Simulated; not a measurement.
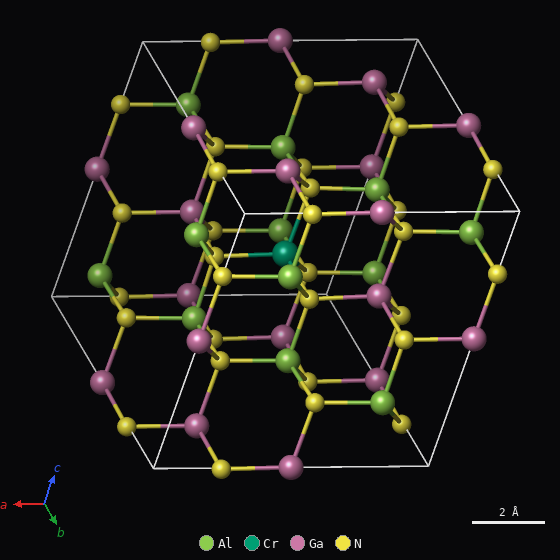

An orthographic ball-and-stick view of the structure, from a general direction. The supercell is drawn as a box. The host is AlGaN$_{2}$, in a cell of 32 sites, and the cell carries a charge of -1.

Question: Describe the defect.

Answer: Chromium on a gallium site (a substitutional impurity). It is bonded to four N in a tetrahedral arrangement at about 2.0 Å.

Computational set-up: DFT PBE, scalar-relativistic, plane waves, PAW, wavefunction cutoff 420 eV, Brillouin-zone sampling on a 1×1×1 mesh, Gaussian smearing of 0.01 eV, collinear spins.

Question: Does the cell have a net magnetic moment?

Answer: Yes, 4.0 μB in the cell.

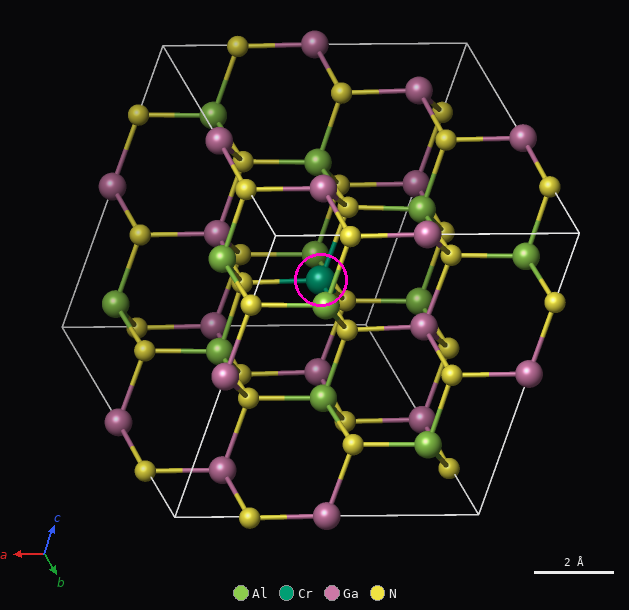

The same cell with a ring at the defect's site.

The atoms were relaxed in the host's cell with DFT PBE, scalar-relativistic, plane waves, PAW.

Time and hardware: a run of the PBE relaxation behind this (32 atoms in its input) needed 11 s of wall time on 4 threads of Arm Neoverse N1, with a peak memory of 0.69 GiB. The machine was shared, so the time is rough. The program was a development build.
